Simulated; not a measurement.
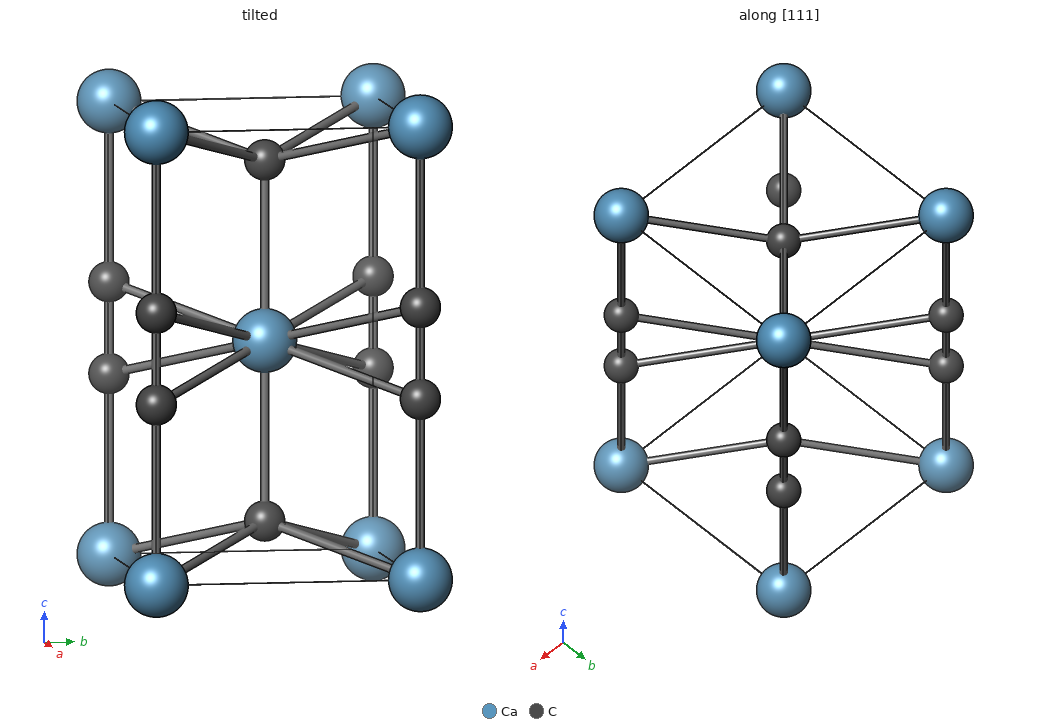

A ball-and-stick picture of a crystal structure, seen slightly off an axis and along [111]. The conventional unit cell is drawn as a box. Cell: a = 3.635 Å, b = 3.635 Å, c = 6.181 Å, α = 90.00°, β = 90.00°, γ = 90.00°.

Describe the arrangement of the atoms.

- Chemical formula CaC2.
- Space group I4/mmm (No. 139), lattice body-centred tetragonal.
- The cell holds 6 atoms (2 Ca, 4 C), Z = 2.
- Ca is coordinated by ten C at about 2.5 to 2.6 Å. About every C there are five Ca and one C (about 2.5 to 2.6 Å to Ca, 1.3 Å to C).
- The bonds build a three-dimensional framework.

The model was built from a structure listed in the Materials Project. It was relaxed with DFT PBE, scalar-relativistic, plane waves, PAW under a constraint or pressure on the cell, so some stress remains.

At this level of theory the cell isn't at rest (compressed, at 13 GPa), so its distances can differ from those at equilibrium, the more so the softer the solid.

The PBE cell relaxation behind this (3 atoms in its input) needed 33 s on one thread (processor not recorded). The program was a development build.
